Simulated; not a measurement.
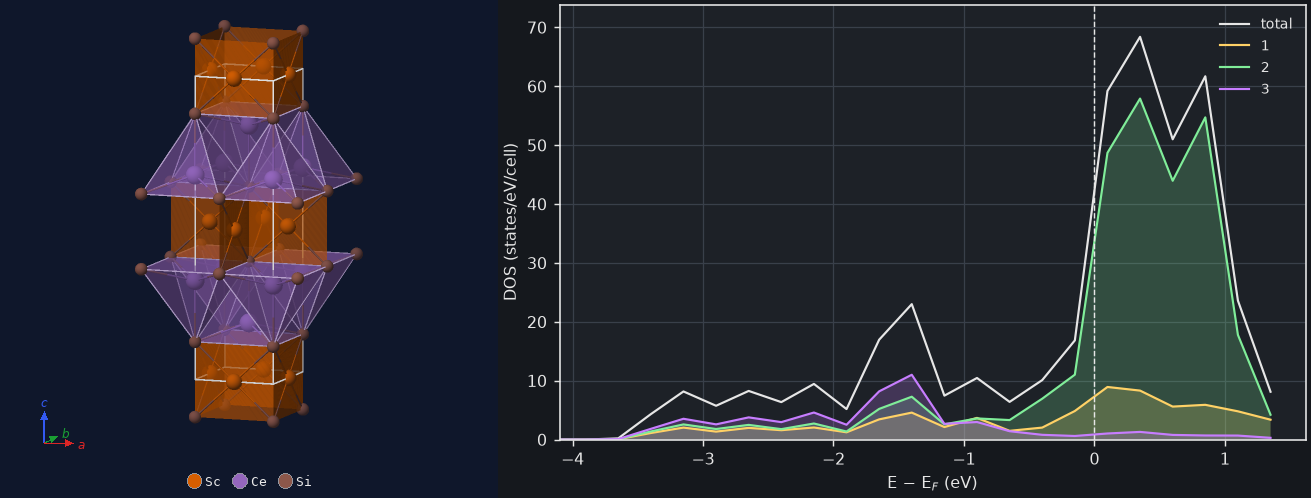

Density of states, beside the structure. Energies are counted from the Fermi level. The partial curves are projected on Löwdin-orthogonalised atomic shells.

Calculation on CeScSi, space group I4/mmm (No. 139), 12 atoms in the cell, a database entry, rescaled.

Computed with an electronic-structure code: DFT with PBE, PAW plane waves, spin-polarised, 2×6×6 k mesh, 420 eV cutoff, Gaussian smearing of 0.11 eV.

The numbered curves are projections. Which is which? The candidates: Ce, Sc, Si.

1 is Sc; 2 is Ce; 3 is Si.

What is the density of states at the Fermi level?

It is a metal. The density of states at the Fermi level isn't well fixed here: it changes fast, and within 0.3 eV it runs from 13 to 67 per eV and cell.

The run may have settled in a state above the lowest, so this need not be the ground state.

Run time: the run behind this (12 atoms in its input) needed 1.8 min of wall time on 2 threads of Intel Xeon 6975P-C (Granite Rapids). The host was shared, so the time is rough. The program was a development build.
